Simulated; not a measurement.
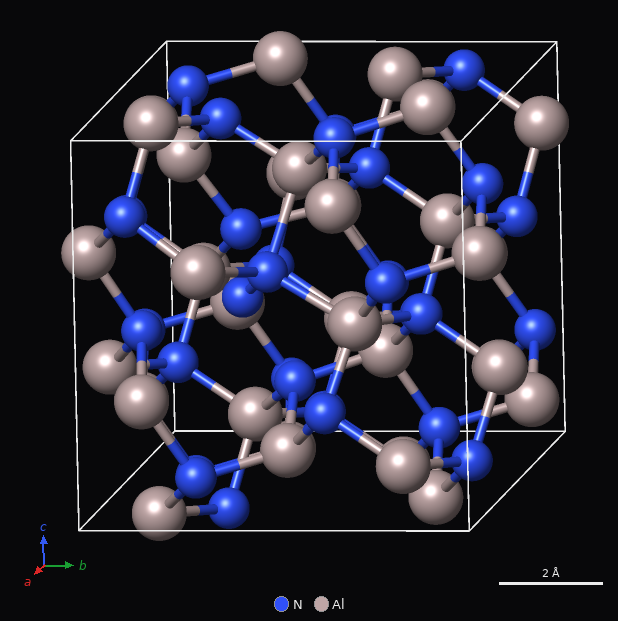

The crystal in a ball-and-stick representation, seen slightly off an axis. Thin lines show the simulation cell, with boundary atoms drawn in all their periodic places.

Unit-cell dimensions: a = 8.023 Å, b = 8.023 Å, c = 8.023 Å, α = 85.02°, β = 85.02°, γ = 85.02°.

Sticks mark Al–N up to 2.38 Å, N–N up to 1.65 Å (cut-off distances).

The composition is Al23N25.

**What kind of lattice is this?**

Rhombohedral (trigonal R) lattice; the crystal system is trigonal.

**To which atoms is each Al bonded?**

Each Al has four N in a distorted tetrahedral arrangement at about 1.9 to 2.1 Å.

**What extended units do the bonds make?**

The bonds build a three-dimensional framework.

Its origin is a structure listed in the Materials Project, repeated into a supercell with a point defect put in. The atoms were relaxed in a fixed cell with DFT PBE, scalar-relativistic, plane waves, PAW.

Cost: a run of the PBE relaxation behind this (48 atoms in its input) took 2.5 min on 4 threads of Arm Neoverse V1, with a peak memory of 1.6 GiB. The host was shared, and the program was a development build.
